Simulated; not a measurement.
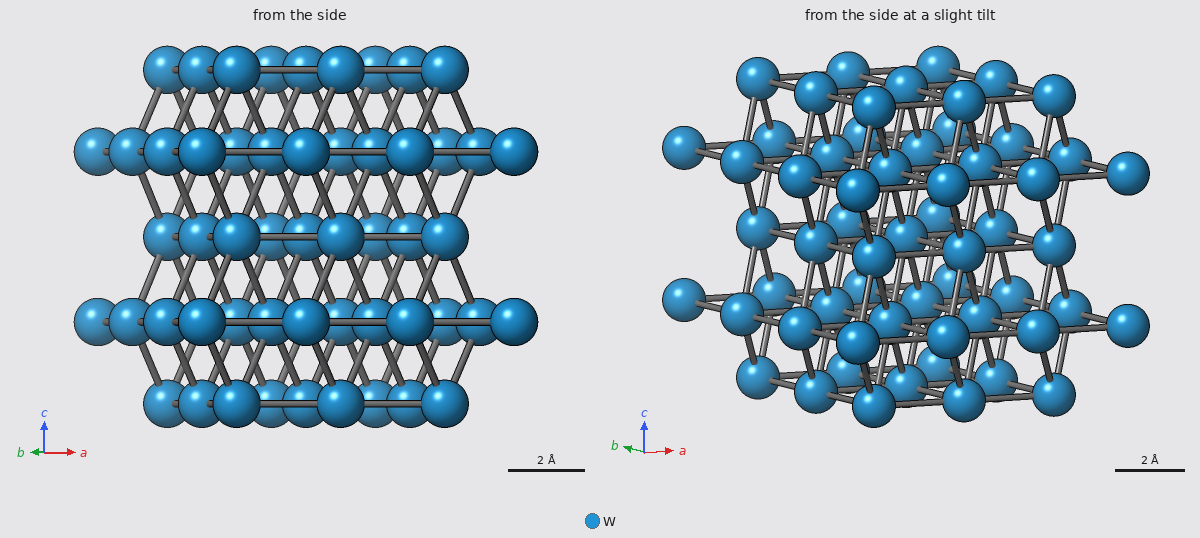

A ball-and-stick picture of a periodic slab, seen from the side and from the side at a slight tilt. The surface normal points up in side views; the vacuum is left out. 3×3 cells are drawn in the plane, with atoms at the edges repeated.

The cell holds 5 W. The slab was cut from bulk W (Im-3m).

How thick is it?

Answer. About 9 Å from the lowest to the highest atom.

What layers make up the slab, from top to bottom?

Answer. Five planes: W / W / W / W / W.

Which lattice plane is parallel to the surface?

Answer. (1 1 0).

The numbers come from DFT PBE, scalar-relativistic, plane waves, PAW, using a basis cut at 420 eV, Brillouin-zone sampling on a 13×13×1 mesh, Gaussian smearing of 0.1 eV, no spin polarisation.

Give the work function of each face.

Answer. 4.77 eV on both faces.

Origin of the cell: a measured structure from the Crystallography Open Database, from which, or from its relaxed cell, a slab was cut. The atoms were relaxed in a fixed cell with the program, DFT PBE, scalar-relativistic, plane waves, PAW.

Timing: the PBE relaxation behind this (5 atoms in its input) took 1.9 min of wall time on one thread of Intel Xeon 6975P-C (Granite Rapids), with a peak memory of 0.56 GiB. The host was shared, so the time is rough. The program was a development build.
